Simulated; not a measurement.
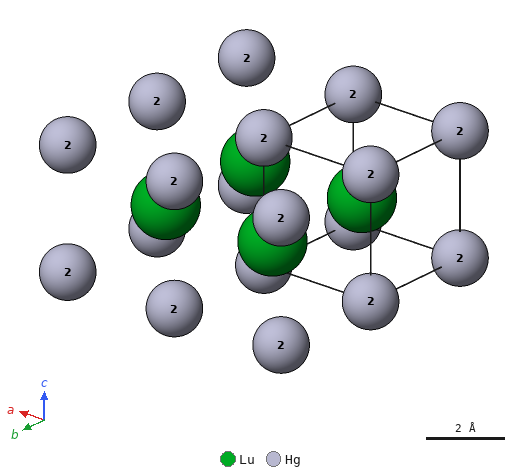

This is crystalline LuHg (set up in Pm-3m). A spheres-only model of the cell of the calculation, repeated 2 × 2 × 1 with one cell outlined, seen from a free direction.

Computed with an electronic-structure code, DFT, PBE, all-electron PAW with datasets made for the crystal, scalar-relativistic. (plane-wave cutoff 340 eV; k-point mesh 11 × 11 × 11; occupations fermi dirac; smearing width 0.08 eV; no spin polarisation)

Now this is done to it. All lengths are scaled by +2.0 % (volume +6.0 %), the atoms keeping their fractional coordinates. No relaxation follows.

**Predict the response.**

It lowers the energy by 6.0 meV per atom. The pressure goes from 2.9 to −1.4 GPa. All forces vanish by symmetry. Near-neighbour distances before and after: Hg–Lu 3.124 → 3.185 Å. The space group stays Pm-3m (No. 221).

The changed structure in the same view:

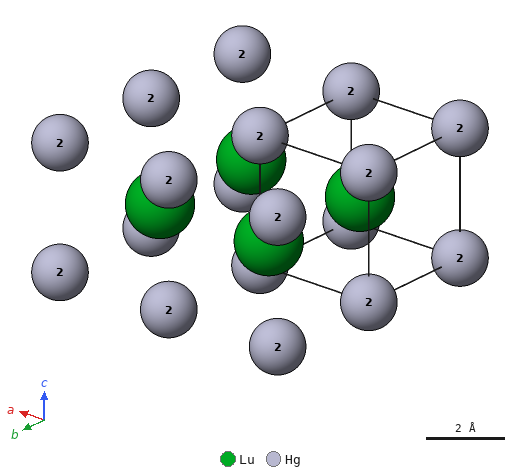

Of two timed runs behind this (inputs of 2 atoms), the shorter took 9.6 s of wall time and the longer 16 s, on one thread (processor not recorded). The program was a development build.
